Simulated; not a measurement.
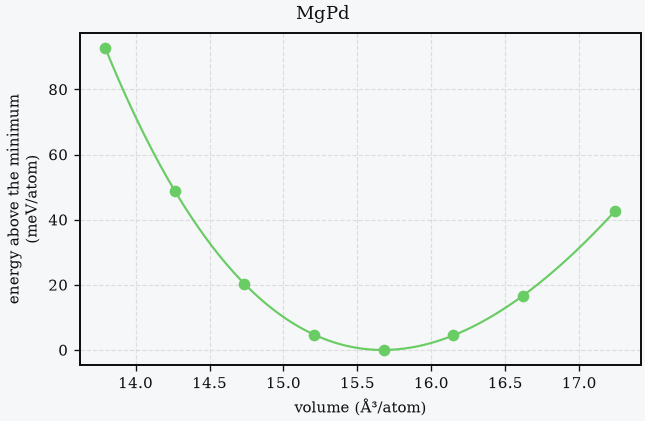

The figure shows the energy above the minimum against volume for MgPd, space group Pm-3m (No. 221).

Structure:
```
CELL_PARAMETERS angstrom
3.15328 0.00000 0.00000
0.00000 3.15328 0.00000
0.00000 0.00000 3.15328
ATOMIC_POSITIONS crystal
Mg 0.00000 0.00000 0.00000
Pd 0.50000 0.50000 0.50000
```

Computed with an electronic-structure code: third-order Birch-Murnaghan fit to density functional energies at scaled volumes of the given relaxed cell, shape and atoms relaxed at each volume (as far as symmetry leaves them free); energies count from the fitted minimum; plane waves with PAW datasets, Γ-centred k mesh. Level: r2SCAN, no spin polarisation.

wave cutoff 500 eV; k mesh 14×14×14; occupations Gaussian; smearing width 0.1 eV.

From this curve and the settings, what does the calculation give for the pressure at the same points?

The pressure falls from 17.86 GPa at volume 13.796 Å³/atom to −7.92 GPa at 17.245 Å³/atom, and changes sign near 15.68 Å³/atom.

| volume (Å³/atom) | pressure (GPa) |
| --- | --- |
| 13.796 | 17.86 |
| 14.266 | 12.19 |
| 14.736 | 7.42 |
| 15.207 | 3.39 |
| 15.677 | 0.00 |
| 16.147 | −2.87 |
| 16.617 | −5.28 |
| 17.245 | −7.92 |

Wall-clock times with 2 atoms in the input, where recorded: r2SCAN single point (6 runs), 7 to 8.8 s each; r2SCAN cell relaxation, 29 s. They ran on one thread of Arm Neoverse V1 or Arm Neoverse V2. The times give a sense of scale, and aren't a controlled comparison. The hosts were shared with other jobs. The program was a development build.
